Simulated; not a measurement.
# Geometry relaxation, with input and output: GaAs (part 3 of 4)

The same run, continued: GaAs (8 atoms in the cell); DFT PBE, scalar-relativistic, plane waves, PAW, spin-polarised; cutoff 420 eV, 1×1×10 k-mesh, Gaussian smearing of 0.05 eV, collinear spins. The structure derives from an entry of the Crystallography Open Database. It belongs to a series of runs on one base structure; here: wire along [0 0 1], 8 atoms a period.

Geometry of the input (Å; fractional positions):
```
13.3000  0.0000  0.0000
0.0000  15.0000  0.0000
0.0000  0.0000  5.7454
Ga 0.6620  0.5000  0.0000
As 0.3380  0.5958  0.7500
As 0.3380  0.4042  0.2500
Ga 0.4460  0.5000  0.5000
As 0.5540  0.5958  0.2500
Ga 0.4460  0.3085  0.0000
Ga 0.4460  0.6915  0.0000
As 0.5540  0.4042  0.7500
```

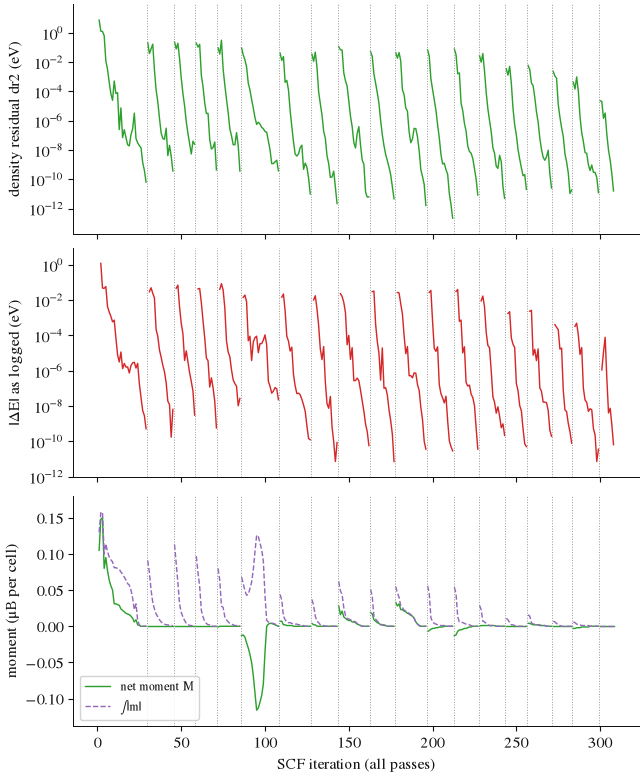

**Figure 1.** Convergence of the self-consistent field: density residual dr2, size of the energy change and magnetic moment against the SCF iteration. The dotted lines part the SCF passes of the relaxation: geometry steps, rejected trials and re-solves on a re-selected basis. The 19 passes take 9 to 29 iterations each, 308 in all. The net moment goes from 0.1 to 0.0 μB per cell, and ∫|m| falls to zero.

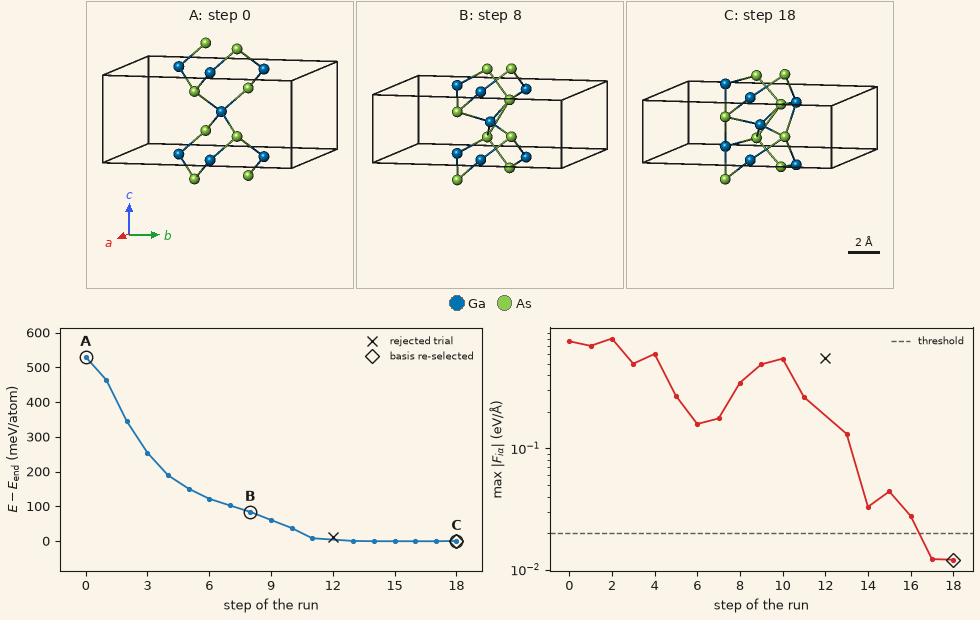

**Figure 2.** Frames of the relaxation (ball-and-stick view of the cell of the calculation, with the vacuum cut short, with bonded neighbours outside it, seen slightly off an axis) above the curves, on which the letters mark them (the first geometry is step 0 here and step 1 in the log).

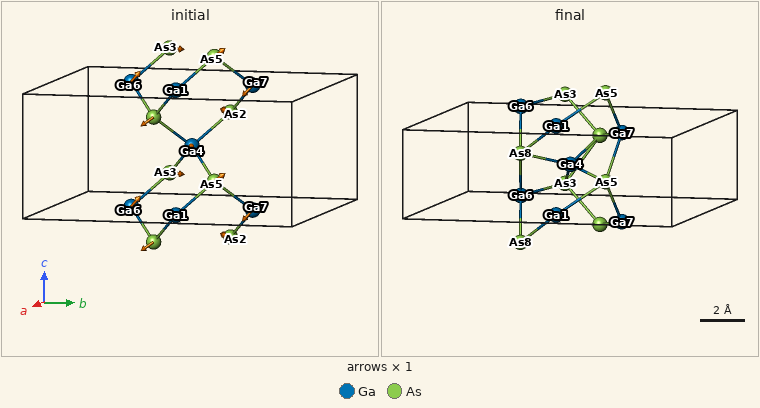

**Figure 3.** Before (left) and after (right) the relaxation, at one scale (ball-and-stick view of the cell of the calculation, with the vacuum cut short, with bonded neighbours outside it, seen slightly off an axis). The orange arrows give the displacements (without the part carried along by the change of the cell), at true length. The largest moves relative to the cell, 0.76 Å, are those of As2 and As3. By element the largest moves are As 0.76 Å, Ga 0.73 Å. Along the periodic axis the drawn cell goes c 5.745 → 4.100 Å (−28.6 %). Among the contacts that change: As5–Ga7 4.764 → 2.612 Å, As2–As3 4.063 → 2.475 Å, Ga1–As5 2.488 → 2.767 Å, As2–Ga4 2.488 → 2.579 Å. New near contacts form: As2–As3 (4.06 → 2.48 Å), As5–Ga7 (4.76 → 2.61 Å), Ga6–As8 (4.76 → 2.61 Å). Among the angles that change: As2–Ga4–As3 109.5° → 65.7°, Ga4–As2–Ga7 109.5° → 66.8°, Ga1–As5–Ga4 109.5° → 76.8°. The energy falls by 530 meV per atom in 17 geometry steps. Largest force component: 0.76 eV/Å at the start, 0.012 eV/Å at the end. The line search rejected the trial step at point 12 (counted from 0) and went back. A last SCF at the same geometry on a re-selected plane-wave basis shifts the energy by +0.7 meV per atom. (Atoms are counted from 1 in the order of the input.)

```
basis re-selected at this cell: Δ(F+E_penalty+E_count) = +5.636e-3 eV, ΔP = -0.003 GPa vs the last step (what re-selecting the basis moved, of the pressure what is left beyond the Pulay correction that the steps carried, after the strain that the cell walked since its last selection, with what the two solves' SCF thresholds leave and, on support functions, any second-order correction that the steps lacked; it is no measure of the basis error at this ecutwfc). The dense FFT grid was sized anew with the basis: this SCF ran on 90×108×30 points, the steps before it on 90×108×40, so part of this shift can come from that change (see relax.cell in the input reference). This SCF's stress stands 3.85e-3 GPa from its target on what of the cell is left free (relax.cell.stress_tol is 3.00e-2 GPa) and its largest allowed force component is 1.21e-2 eV/Å (relax.f_tol is 2.00e-2 eV/Å): within both
WARN: The output density's exchange-correlation potential varies sharply where the density is thin. Do not read a vacuum level from v_tot or v_xc, or from such a field of the output density. On a cell that repeats whose density bears no net charge and no dipole along the vacuum's axis use v_es (v_loc + v_h of the components); under efield.dipole_correction with no amplitude use v_es + v_field, which holds any external_charges[].barrier, or the levels of the report's work_function block, which leave it out; under a non-zero efield.amplitude the vacuum is tilted and has no level; on a cell that repeats and bears such a dipole with no correction it is tilted too, and efield.dipole_correction with no amplitude gives each side of its ramp a level where efield: is served; in a cell that repeats whose density bears a net charge (total_charge, or a fill off its count) it is curved and has none; of a slab under crystal.periodic whose density bears no net charge use v_es, which has a level on each side, short of where the two are joined; of another it falls or rises all the way out and has none; of a slab beside external_charges read slab_vacuum_level instead, which it has where they leave it neutral. The grid or the basis barely resolves most such structure, and the values can differ between equally converged runs; as a rule a tighter scf.convergence.dr2_threshold does not remove it. Where the density itself ripples (under the LDA too) a higher basis.ecutwfc lessens it. The files hold the spikes' plane waves up to the density's cutoff. Files: v_tot_of_output_density and the like, and their columns of v_z.tsv (output.write_potential); v_xc_of_output_density and the like, and their columns of v_comp_z.tsv (output.write_potential_components). Measured: with its Gaussian average of σ = 0.25 Å subtracted twice, the exchange-correlation potential is over 0.1 eV at 3135 of the grid points where the equally averaged density (valence and model cores) is under 1e-3 e/Å³, and 0.725 eV at the most among them, at an averaged density of 2.1e-5 e/Å³. The input density's (outcome.potential() and, of a run that writes arrays, v_tot and v_xc) is over 0.1 eV, so measured, at 3139 points of its own thin density, 0.725 eV at the most. See output.write_potential in the manual, Limitations
SCF converged after 9 iterations
Magnetization: -0.0000 μB (56.0000 up, 56.0000 down)
Absolute magnetization: 0.0000 μB (∫|ρ↑−ρ↓|, with the PAW one-centre terms)
Spin contamination: 0.0000 ħ² per cell (⟨S²⟩ above its minimum at these occupations)
Per-site moments (μB) at R_I (Å): [(-5.085957181081448e-8, 1.1415671309985376), (-4.5449855439945105e-7, 1.0210131958000561), (-4.544985542843092e-7, 1.0210131958000561), (-1.0157890312830455e-7, 1.0240743887397585), (-1.7828119691317182e-7, 1.0240743887397585), (-6.477833150273856e-8, 1.0350892226144845), (-6.477833154280523e-8, 1.0350892226144845), (-1.7828119705052004e-7, 1.02407438873976)]
Free energy (F): -34555.360274 eV
Harris-Foulkes:  -34555.360274 eV  (|F-HF|=5.82e-11)
Internal energy: -34555.353303 eV  (E = F + TS)
E sigma→0 (E₀):  -34555.356789 eV
Entropy (-TS):   -0.006971 eV (-0.871 meV/atom)
Fermi energy:    -1.754476 eV
--- Per-component energies (eV) ---
  E_band       = -2343.716845
  E_kinetic    = 864.505755
  E_local      = -57528.324675  (includes V_loc(G=0)·N_el)
  E_nonlocal   = -993.815056
  E_hartree    = 28274.176645
  E_xc         = -590.038037
  E_vxc        = -543.003350  (∫ρ·V_xc dr)
  E_paw        = -15280.968002  (= ΣΔE_a)
  E_vpaw       = -691.432459  (= ΣTr[D̂ρ^β])
  E_aug_tail   = -0.000418  (compensation charges beyond the density's cutoff)
  E_ewald      = 10699.110485
  E_smearing   = -0.006971  (= −TS)
  E_closure    = -0.000000  (closes the sum)
  Σ components = -34555.360274   (vs F -34555.360274, Δ=0.00e0)
--- Forces (eV/Å), atoms counted from 1 ---
  atom   1  Ga    -0.00089871    -0.00000000    -0.00000000
  atom   2  As     0.01206634     0.00676542     0.00506869
  atom   3  As     0.01206634    -0.00676542    -0.00506869
  atom   4  Ga     0.00022719    -0.00000000    -0.00000000
  atom   5  As    -0.00449581    -0.00021727    -0.00543764
  atom   6  Ga    -0.00723485    -0.00435207    -0.00144583
  atom   7  Ga    -0.00723485     0.00435207     0.00144583
  atom   8  As    -0.00449581     0.00021727     0.00543764
  max |Σ_I F_I| component: 1.57e-7 eV/Å
--- Stress (GPa, compression-positive) ---
       -0.009942      -0.000000      -0.000000
       -0.000000       0.006755      -0.001363
       -0.000000      -0.001363       0.003854
  P = ⅓ Tr σ = 0.0002 GPa (0.002 kbar)
--- Band table (eV; the first three rows and the last of 12) ---
  k-point 0 ↑: bands = ["-37.2723", "-37.2394", "-37.2102", "-37.1851", "-37.1828", "-37.1653", "-37.1501", "-37.1387", "-37.1154", "-37.1049", "-36.8529", "-36.8526", "-36.8501", "-36.8501", "-36.8384", "-36.8382", "-36.8162", "-36.8162", "-36.8139", "-36.8138", "-16.5260", "-16.5096", "-16.5063", "-16.4663", "-16.4621", "-16.3266", "-16.3205", "-16.2922", "-16.2919", "-16.2784", "-16.2766", "-16.2721", "-16.2510", "-16.2495", "-16.2415", "-16.2254", "-16.2078", "-16.1971", "-16.1957", "-16.1779", "-14.3434", "-12.9224", "-12.5934", "-10.3829", "-7.7097", "-7.5469", "-6.0073", "-5.4602", "-4.3626", "-3.9752", "-3.8842", "-3.3833", "-3.0949", "-2.5645", "-2.3799", "-2.0513", "-0.6342", "-0.3131", "-0.0327", "0.3525", "0.3769", "1.0076", "1.2555", "2.2052", "2.3957", "2.6191", "2.6257", "2.8191", "3.1233"]
  k-point 1 ↑: bands = ["-37.2714", "-37.2387", "-37.2108", "-37.1884", "-37.1804", "-37.1660", "-37.1497", "-37.1382", "-37.1155", "-37.1050", "-36.8529", "-36.8526", "-36.8501", "-36.8501", "-36.8384", "-36.8382", "-36.8162", "-36.8162", "-36.8138", "-36.8137", "-16.5274", "-16.5085", "-16.5056", "-16.4704", "-16.4576", "-16.3267", "-16.3212", "-16.2944", "-16.2904", "-16.2785", "-16.2757", "-16.2717", "-16.2528", "-16.2480", "-16.2417", "-16.2286", "-16.2063", "-16.1983", "-16.1946", "-16.1792", "-14.2679", "-12.8621", "-12.5352", "-10.4715", "-7.6676", "-7.4739", "-6.1806", "-5.7186", "-4.5621", "-4.0394", "-3.8665", "-3.4928", "-3.4137", "-2.7755", "-2.0979", "-1.7584", "-0.5505", "-0.2665", "0.1981", "0.4069", "0.5112", "0.9715", "1.1693", "1.9665", "2.1832", "2.6843", "2.7952", "2.9304", "3.0367"]
  k-point 2 ↑: bands = ["-37.2686", "-37.2372", "-37.2123", "-37.1929", "-37.1784", "-37.1679", "-37.1487", "-37.1368", "-37.1158", "-37.1053", "-36.8528", "-36.8525", "-36.8501", "-36.8501", "-36.8384", "-36.8382", "-36.8163", "-36.8162", "-36.8137", "-36.8136", "-16.5303", "-16.5070", "-16.5033", "-16.4750", "-16.4520", "-16.3276", "-16.3225", "-16.2988", "-16.2895", "-16.2793", "-16.2729", "-16.2699", "-16.2562", "-16.2454", "-16.2420", "-16.2347", "-16.2061", "-16.1973", "-16.1935", "-16.1819", "-14.0452", "-12.6932", "-12.3720", "-10.7481", "-7.5721", "-7.2629", "-6.7099", "-6.2638", "-4.9451", "-4.1231", "-3.8893", "-3.6841", "-3.6025", "-2.8166", "-2.2636", "-1.8307", "-0.4238", "-0.2500", "0.4739", "0.5263", "0.8554", "1.0869", "1.2803", "1.8439", "2.3322", "2.6375", "2.7941", "2.8875", "3.1767"]
  k-point 5 ↓: bands = ["-37.2565", "-37.2416", "-37.2066", "-37.2065", "-37.1755", "-37.1738", "-37.1466", "-37.1331", "-37.1167", "-37.1063", "-36.8527", "-36.8524", "-36.8501", "-36.8500", "-36.8384", "-36.8383", "-36.8164", "-36.8163", "-36.8134", "-36.8133", "-16.5347", "-16.5110", "-16.4921", "-16.4833", "-16.4435", "-16.3309", "-16.3243", "-16.3101", "-16.2974", "-16.2789", "-16.2693", "-16.2667", "-16.2572", "-16.2449", "-16.2420", "-16.2358", "-16.2107", "-16.2007", "-16.1887", "-16.1810", "-12.7900", "-12.5619", "-11.8462", "-11.7817", "-8.3307", "-7.9290", "-6.6431", "-6.2093", "-5.0906", "-4.8529", "-4.5173", "-3.9778", "-3.3463", "-3.2073", "-2.4064", "-2.1361", "-1.8103", "-0.0788", "-0.0349", "1.0310", "1.1019", "1.3457", "1.4504", "1.8234", "1.8394", "2.6412", "3.0750", "3.6735", "4.0259"]
--- Relaxed structure (18 steps of the walk, 17 accepted, 1 SCFs on fresh bases) ---
  F+E_penalty+E_count = -34555.36027435 eV   max|allowed force component| = 1.207e-2 eV/Å   (the final SCF, on the basis selected at the relaxed cell)
  cell:  # Å, volume = 817.8906 Å³
    - [13.3, 0.0, 0.0]
    - [0.0, 15.0, -1.1444088043969082e-112]
    - [0.0, -4.38337911696892e-113, 4.09970234114058]
  atoms:
    - { symbol: Ga, position: [0.6594655897029226, 0.4999999999999999, 6.9822098000467005e-19] }
    - { symbol: As, position: [0.30515847035105015, 0.5550865942723623, 0.7752671334843455] }
    - { symbol: As, position: [0.30515847035105015, 0.4449134057276374, 0.22473286651565422] }
    - { symbol: Ga, position: [0.4680448935338642, 0.4999999999999999, 0.49999999999999994] }
    - { symbol: As, position: [0.5674473594862968, 0.6342713404346635, 0.3538465358572899] }
    - { symbol: Ga, position: [0.45564297814425986, 0.34067715562635054, 0.1305824253937794] }
    - { symbol: Ga, position: [0.45564297814425986, 0.6593228443736493, -0.1305824253937794] }
    - { symbol: As, position: [0.5674473594862968, 0.365728659565336, 0.64615346414271] }
--- Löwdin populations: 8 sites ---
  site symbol       q [e]    m [muB]
     0     Ga     12.8943    -0.0000
     1     As     14.9667    -0.0000
     2     As     14.9667    -0.0000
     3     Ga     12.9097    -0.0000
     4     As     15.0460    -0.0000
     5     Ga     12.9369    -0.0000
     6     Ga     12.9369    -0.0000
     7     As     15.0460    -0.0000
  spilling = 0.002648 (of n_electrons = 112.000000)
```

File populations.tsv:
```
# site	symbol	l	j	q_up	q_dn
# orbitals = lowdin
# n_electrons = 112.000000
# spilling = 0.002648
0	Ga	0_4S	-	0.884426	0.884427
0	Ga	1_4P	-	0.564440	0.564440
0	Ga	2_3D	-	4.998287	4.998287
1	As	0_4S	-	0.869153	0.869154
1	As	1_4P	-	1.614919	1.614920
1	As	2_3D	-	4.999297	4.999297
2	As	0_4S	-	0.869153	0.869154
2	As	1_4P	-	1.614919	1.614920
2	As	2_3D	-	4.999297	4.999297
3	Ga	0_4S	-	0.544154	0.544154
3	Ga	1_4P	-	0.917352	0.917352
3	Ga	2_3D	-	4.993334	4.993334
4	As	0_4S	-	0.825099	0.825099
4	As	1_4P	-	1.698900	1.698901
4	As	2_3D	-	4.999017	4.999017
5	Ga	0_4S	-	0.708013	0.708013
5	Ga	1_4P	-	0.764664	0.764664
5	Ga	2_3D	-	4.995793	4.995793
6	Ga	0_4S	-	0.708013	0.708013
6	Ga	1_4P	-	0.764664	0.764664
6	Ga	2_3D	-	4.995793	4.995793
7	As	0_4S	-	0.825099	0.825099
7	As	1_4P	-	1.698900	1.698901
7	As	2_3D	-	4.999017	4.999017
```

Trajectory as extended XYZ (Å, eV, eV/Å), 19 frames, from step=1 to step=19:
```
8
Lattice="13.3000 0.0000 0.0000 0.0000 15.0000 0.0000 0.0000 0.0000 5.7454" Properties=species:S:1:pos:R:3:forces:R:3 step=1 energy=-34551.12204 pressure_GPa=-0.41
Ga    8.8045    7.5000    0.0000   -0.3278   0.0000   0.0000
As    4.4955    8.9363    4.3090    0.0130  -0.1333   0.3813
As    4.4955    6.0637    1.4363    0.0130   0.1333  -0.3813
Ga    5.9318    7.5000    2.8727   -0.0659   0.0000   0.0000
As    7.3682    8.9363    1.4363    0.1622   0.3282  -0.1911
Ga    5.9318    4.6273    0.0000    0.0216   0.7645   0.3076
Ga    5.9318   10.3727    0.0000    0.0216  -0.7645  -0.3076
As    7.3682    6.0637    4.3090    0.1622  -0.3282   0.1911
8
Lattice="13.3000 0.0000 0.0000 0.0000 15.0000 0.0000 0.0000 0.0000 5.6800" Properties=species:S:1:pos:R:3:forces:R:3 step=2 energy=-34551.65079 pressure_GPa=-0.33
Ga    8.7746    7.5000    0.0000   -0.5454   0.0000   0.0000
As    4.4281    8.7892    4.3206   -0.2201  -0.1991   0.2680
As    4.4281    6.2108    1.3594   -0.2201   0.1991  -0.2680
Ga    5.9519    7.5000    2.8400    0.0329   0.0000   0.0000
As    7.4226    8.9676    1.4411    0.4661   0.5419   0.2251
Ga    5.9497    4.8032    0.0807    0.0102   0.7005   0.2316
Ga    5.9497   10.1968   -0.0807    0.0102  -0.7005  -0.2316
As    7.4226    6.0324    4.2389    0.4661  -0.5419  -0.2251
8
Lattice="13.3000 0.0000 0.0000 0.0000 15.0000 0.0000 0.0000 0.0000 5.5890" Properties=species:S:1:pos:R:3:forces:R:3 step=3 energy=-34552.60667 pressure_GPa=-0.35
Ga    8.6689    7.5000    0.0000   -0.7614   0.0000   0.0000
As    4.3469    8.6450    4.2957   -0.2606  -0.2600   0.3312
As    4.3469    6.3550    1.2933   -0.2606   0.2600  -0.3312
Ga    5.9845    7.5000    2.7945    0.2499   0.0000   0.0000
As    7.5252    9.0582    1.5223    0.5933   0.6719   0.5171
Ga    5.9649    4.9939    0.1149   -0.0770   0.8045   0.0618
Ga    5.9649   10.0061   -0.1149   -0.0770  -0.8045  -0.0618
As    7.5252    5.9418    4.0667    0.5933  -0.6719  -0.5171
```

Timing: the PBE cell relaxation behind this (8 atoms in its input) took 36 min (wall time) on 4 threads of Arm Neoverse N1, with a peak memory of 2.4 GiB. The command was `dft run input.yaml --threads 4 --pin off --max-ram 11264MiB --backend cpu --events-out ev --progress --plain --runs-dir out`. The host was shared, and the program was a development build.
